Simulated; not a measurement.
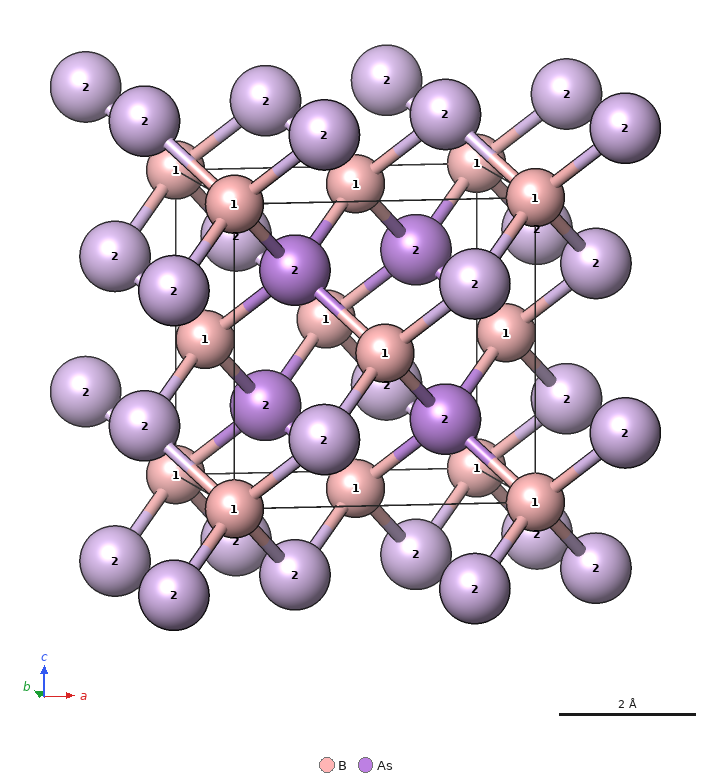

*The structure as given in the input (ball-and-stick view of the cell 4 times as large as that of the calculation, set on its symmetry axes, seen slightly off an axis; neighbours outside the cell are drawn fainter; atoms are numbered from 1 in the order of the input).*

Near neighbours in the crystal (not all of them lie inside the picture): B has 4 As at 1.96 Å; As has 4 B at 1.96 Å.

Run report: BAs, geometry relaxation

System: BAs (F-43m, 2 atoms in the cell).
Method: DFT, r2SCAN, PAW with the program's default frozen-core files, scalar-relativistic, no spin polarisation.

The structure derives from an entry of the Crystallography Open Database. Its volume is 0.85 times that of the source entry. It belongs to a series of runs on one base structure; here: atoms relaxed at 0.85 of the volume. Figures and captions count atoms from 1; the log counts them from 0 in places.

## Input file
```yaml
crystal:
  lattice:
    - [0.0, 2.2625501845, 2.2625501845]
    - [2.2625501845, 0.0, 2.2625501845]
    - [2.2625501845, 2.2625501845, 0.0]
  atoms:
    - { symbol: B, position: [0.0, 0.0, 0.0] }
    - { symbol: As, position: [0.25, 0.25, 0.25] }
kpoints:
  mp_grid: { grid: [13, 13, 13] }
scf:
  occupations: { method: fermi_dirac, width: 0.05 }
hamiltonian:
  xc: r2scan
  pseudopotentials: { kind: paw }
output:
  forces: true
  stress: true
  write_density: true
  write_potential: true
  elf: true
  volumetric_format: npy
relax:
  f_tol: 0.01
  max_steps: 30
```

Hardware: 1 thread of AMD EPYC (Zen 3), 16 GiB of memory available, shared host.

Command:
```bash
dft run input.yaml --threads 1 --pin off --max-ram 2048MiB --backend cpu --events-out ev --progress --plain --runs-dir out
```

## What the program printed
```
Warning: output.stress: scf.convergence.dr2_threshold = 1e-7 eV (the SCF's general default) is looser than the 2e-10 eV advised for a printed stress (1e-10 eV for each atom of the cell: 2). What an SCF threshold leaves in a stress goes as its square root, and in the free energy as the threshold itself, and one threshold admits the most on a small cell: of the crystals measured, under no hybrid functional and no lock of the moments, on runs that ended without the residual-converged pass, on stresses that held no estimate of that error, the worst erred by over 100 MPa in a component at 1e-7 eV an atom and by under 5 at 1e-10. Every solve of this run answers to scf.convergence.dr2_threshold, and the tensor of one is reported: a single SCF on the reported geometry and on this run's grids (its basis.xc_grid and basis.ecutrho_ratio typed), with scf.convergence.dr2_threshold at 2e-10 eV or tighter, prints it and tightens no other solve. Else set scf.convergence.dr2_threshold to 2e-10 eV or tighter. The threshold is an SCF's pass mark: one that does not reach it within its budget of iterations ends unconverged, or closes short of it on a stop that the run arms, and scf.convergence.dr2_threshold's page says what that costs each kind of run
Engine: dft, x86_64-unknown-linux-gnu
Pseudopotentials: kind: paw
Pseudopotential: B, paw, valence charge 3, recommended cutoff 500 eV (meta_gga), B.paw
Pseudopotential: As, paw, valence charge 15, recommended cutoff 500 eV (meta_gga), As.paw
Functional definition: r2SCAN
  parameter k0 = 0.174
  parameter k1 = 0.065
  parameter a1 = 4.9479
  exchange = r2scan_x(k0 = k0, k1 = k1, a1 = a1)
  correlation = r2scan_c
Crystal: 2 atoms, lattice volume = 23.165 Å³
Basis set: ecut = 500 eV, 609 PW (Γ), exchange–correlation on 96×96×96 points (64 copies of the dense FFT grid, shifted against one another)
Bands: 13, of which v1, the nominal top of the filled ones, is band 9 counted from 1 (8 counted from 0)
Symmetry: 24 space group operations
Space group: F-43m (ITA 216), of the structure as read, at distance tolerance 2.9e-5 Å
k-points: 84 of 2197 (time reversal used)
Non-local potential: B, projectors of the file, l = 0: 2, l = 1: 2, l = 2: 1
Non-local potential: As, projectors of the file, l = 0: 2, l = 1: 2, l = 2: 3, l = 3: 1
PAW form: soft (Blöchl's): semilocal exchange-correlation on the pseudo side does not see the compensation charge
PAW frozen core: B, regenerated for the run's functional (the file was generated under x = pbe(κ = 0.804, μ = 0.2195149727645171), c = pbe(β = 0.06672455060314922))
PAW frozen core: As, regenerated for the run's functional (the file was generated under x = pbe(κ = 0.804, μ = 0.2195149727645171), c = pbe(β = 0.06672455060314922))
PAW one-centre angular grid: B, 302 points (default); XC on 160 Gauss nodes
PAW one-centre angular grid: As, 590 points (default); XC on 160 Gauss nodes
Initial density: superposition of atomic densities (neutral atoms: chi_scale 0, normalization atom), corrected by the library's trained network
Initial wavefunctions: pseudopotential atomic-orbital guess
Functional: x = r2scan, c = r2scan; τ floored in thin density (d = 2e-4 eV/Å³)
SCF iter   1: F=—  HF=-5020.931099 eV  |F-HF|=—  |Δ(HF+E_count)|=         —  Δρ=5.42e-3  dr2=6.70e-3  dr2_τ=1.55e-1  ethr=1.77e-3  ⟨swp⟩=5.2  Hψ=6409  notcnv=0
preconditioner: auto → none  [insulator: Δε(μ)=1.160 eV  Ē_g=14.593 eV  σ=0.050 eV  W_gap=1.00  n_scr=8 (ndim 8)  ℏωp=21.8 eV  f_vac=0.000  D(μ)=0.00/eV (n_scr^D=0)  ε∞_Penn≈3.2]
SCF iter   2: F=—  HF=-5020.966840 eV  |F-HF|=—  |Δ(HF+E_count)|=   3.57e-2  Δρ=2.62e-3  dr2=8.21e-4  dr2_τ=8.37e-5  ethr=3.72e-5  ⟨swp⟩=2.0  Hψ=2856  notcnv=0
SCF iter   3: F=—  HF=-5020.966982 eV  |F-HF|=—  |Δ(HF+E_count)|=   1.41e-4  Δρ=1.41e-3  dr2=2.20e-4  dr2_τ=5.22e-6  ethr=4.56e-6  ⟨swp⟩=2.0  Hψ=1846  notcnv=0
SCF iter   4: F=—  HF=-5020.967066 eV  |F-HF|=—  |Δ(HF+E_count)|=   8.41e-5  Δρ=1.48e-4  dr2=2.61e-6  dr2_τ=1.96e-7  ethr=1.22e-6  ⟨swp⟩=1.0  Hψ=1092  notcnv=0
SCF iter   5: F=—  HF=-5020.967067 eV  |F-HF|=—  |Δ(HF+E_count)|=   9.19e-7  Δρ=1.71e-5  dr2=3.72e-8  dr2_τ=3.22e-9  ethr=1.45e-8  ⟨swp⟩=2.0  Hψ=1360  notcnv=0
SCF iter   6: F=-5020.967067 eV  HF=-5020.967067 eV  |F-HF|=3.72e-9  |Δ(HF+E_count)|=   1.74e-8  Δρ=4.46e-6  dr2=1.36e-9  dr2_τ=1.53e-10  ethr=2.07e-10  ⟨swp⟩=5.0  Hψ=5767  notcnv=0
SCF 1 converged in 6 iterations: F = -5020.967067 eV  dr2 = 1.36e-9
  greatest PAW one-centre occupation: 0.999 electrons in one spin orbital (limit 2), on the As atom at site 1 (counted from 0), in its partial waves of l = 2
relax step   1: F+E_penalty+E_count = -5020.96706663 eV  Δ(F+E_penalty+E_count) = +0.000e0 eV  max|allowed force component| = 2.671e-16 eV/Å  Δτ_max = 0.0000 Å  (6 SCF iters, accepted)
NSCF: frozen V_eff on 84 k-points
the band table was solved once a step of the walk had ended and its energy, with any forces and stress, was formed, with the checks that follow a solve (6181 applications of the Hamiltonian). They found nothing against the state; the energy, forces and stress were not computed again (output.eigenvalues in the input reference)
Initial density: handed on by an earlier stage of this run
Initial wavefunctions: those handed on with the density
iter 1 solved again at ethr=7.54e-12 eV; its pass at ethr=3.10e-3 eV (dr2=1.36e-9 eV) is discarded
SCF iter   1: F=—  HF=-5020.967067 eV  |F-HF|=—  |Δ(HF+E_count)|=         —  Δρ=4.46e-6  dr2=1.36e-9  dr2_τ=1.53e-10  ethr=7.54e-12  ⟨swp⟩=1.0  Hψ=6260  notcnv=0
preconditioner: auto → none  [insulator: Δε(μ)=1.200 eV  Ē_g=14.569 eV  σ=0.050 eV  W_gap=1.00  n_scr=8 (ndim 8)  ℏωp=21.8 eV  f_vac=0.000  D(μ)=0.00/eV (n_scr^D=0)  ε∞_Penn≈3.2]
SCF iter   2: F=-5020.967067 eV  HF=-5020.967067 eV  |F-HF|=9.93e-10  |Δ(HF+E_count)|=   2.94e-9  Δρ=2.31e-6  dr2=3.54e-10  dr2_τ=4.97e-11  ethr=7.54e-12  ⟨swp⟩=6.0  Hψ=4468  notcnv=0
SCF 2 converged in 2 iterations: F = -5020.967067 eV  dr2 = 3.54e-10
NSCF: frozen V_eff on 84 k-points
the band table was solved once a step of the walk had ended and its energy, with any forces and stress, was formed, with the checks that follow a solve (6009 applications of the Hamiltonian). They found nothing against the state; the energy, forces and stress were not computed again (output.eigenvalues in the input reference)
SCF converged after 2 iterations
Free energy (F): -5020.967067 eV
Harris-Foulkes:  -5020.967067 eV  (|F-HF|=9.93e-10)
Internal energy: -5020.967067 eV  (E = F + TS)
E sigma→0 (E₀):  -5020.967067 eV
Entropy (-TS):   -0.000000 eV (-0.000 meV/atom)
Fermi energy:    14.430091 eV
--- Per-component energies (eV) ---
  E_band       = -181.001383
  E_kinetic    = 159.582983
  E_local      = -1549.270178  (includes V_loc(G=0)·N_el)
  E_nonlocal   = -657.193200
  E_hartree    = 887.038795
  E_xc         = -108.576922
  E_vxc        = -129.794909  (∫ρ·V_xc dr)
  E_paw        = -1929.228641  (= ΣΔE_a)
  E_vpaw       = 215.200553  (= ΣTr[D̂ρ^β])
  E_aug_tail   = -0.000009  (compensation charges beyond the density's cutoff)
  E_vtau       = 6.395739  (kinetic-family band-sum trace: ∫τ·v_τ [+ j·A + Jᵃ·Aᵃ] dr)
  E_ewald      = -1821.844045
  E_core_change = -1.475850  (= ΣΔE_core)
  E_smearing   = -0.000000  (= −TS)
  E_closure    = -0.000000  (closes the sum)
  Σ components = -5020.967067   (vs F -5020.967067, Δ=0.00e0)
--- Forces (eV/Å), atoms counted from 1 ---
  atom   1  B      0.00000000    -0.00000000    -0.00000000
  atom   2  As     0.00000000    -0.00000000     0.00000000
  max |Σ_I F_I| component: 5.41e-16 eV/Å
--- Stress (GPa, compression-positive) ---
       32.812910      -0.000000      -0.000000
        0.000000      32.812910       0.000000
       -0.000000       0.000000      32.812910
  P = ⅓ Tr σ = 32.8129 GPa (328.129 kbar)
--- Band table (eV; the first three rows and the last of 84) ---
  k-point 0: bands = ["-23.0624", "-23.0624", "-23.0624", "-23.0141", "-23.0141", "-3.9702", "13.8508", "13.8508", "13.8508", "17.5046", "17.5046", "17.5046", "21.1999"]
  k-point 1: bands = ["-23.0620", "-23.0614", "-23.0614", "-23.0141", "-23.0141", "-3.8523", "12.8053", "13.6071", "13.6071", "17.8222", "17.8222", "17.8873", "21.5624"]
  k-point 2: bands = ["-23.0609", "-23.0588", "-23.0588", "-23.0139", "-23.0139", "-3.5010", "10.7746", "13.0837", "13.0837", "18.1618", "18.4934", "18.4934", "22.4659"]
  k-point 83: bands = ["-23.0560", "-23.0462", "-23.0299", "-23.0205", "-23.0079", "1.5425", "4.4867", "6.8833", "7.7080", "19.3715", "20.6987", "21.5638", "23.1534"]
--- Relaxed structure (1 steps of the walk, 1 accepted, 0 SCFs on fresh bases) ---
  F+E_penalty+E_count = -5020.96706663 eV   max|allowed force component| = 2.671e-16 eV/Å
  atoms:
    - { symbol: B, position: [0.0, 0.0, 0.0] }
    - { symbol: As, position: [0.25, 0.25, 0.25] }
```

## File rho_z.tsv
```
# z_ang	rho[e/angstrom^3]
# format = dft-planar-average/11
# lattice	0.000000000	2.262550184	2.262550184
# lattice	2.262550184	0.000000000	2.262550184
# lattice	2.262550184	2.262550184	0.000000000
# sites	2
# site	5	0.000000000	0.000000000	0.000000000
# site	33	1.131275092	1.131275092	1.131275092
0.000000	5.494677e-1
0.133322	7.075640e-1
0.266644	9.560855e-1
0.399966	1.302196e0
0.533288	1.692875e0
0.666610	2.005467e0
0.799932	2.102876e0
0.933254	1.927193e0
1.066576	1.546684e0
1.199898	1.107137e0
1.333220	7.363670e-1
1.466543	4.870982e-1
1.599865	3.463127e-1
1.733187	2.756643e-1
1.866509	2.419955e-1
1.999831	2.265600e-1
2.133153	2.222101e-1
2.266475	2.277564e-1
2.399797	2.431190e-1
2.533119	2.674471e-1
2.666441	2.995889e-1
2.799763	3.388546e-1
2.933085	3.869950e-1
3.066407	4.516387e-1
```

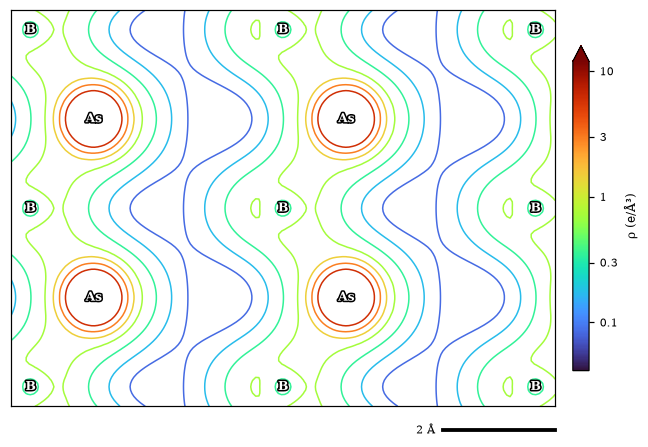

*Valence pseudo-density on the (101) plane of the conventional cell.*

The section cuts through B and As sites. B–As (1.96 Å): the density is about 0.94 e/Å³ at the midpoint. Away from the nuclei the density in this plane falls to 0.04 e/Å³ at its lowest. In a PAW calculation such maps are meaningful between the atoms, not at the nuclei.

## Key numbers

```csv
quantity,value
outcome,converged
space group (tolerance 0.01 Å),F-43m (216)
electrons treated,18
free energy,−5020.9671 eV
Fermi energy,14.430 eV
pressure,32.81 GPa
final volume,23.16 Å³
largest force (length of the vector),under 0.001 eV/Å
wall time,7 s
peak memory,0.48 GiB
```

## Notes

The input already met the tolerances, so nothing moved. Warnings of the run: the SCF threshold is looser than advised for the printed stress. The cell is under a pressure of 33 GPa at this level, so it is not at its volume of zero pressure.

Warnings of the run: the SCF threshold is looser than advised for the printed stress. The cell is under a pressure of 33 GPa at this level, so it is not at its volume of zero pressure.
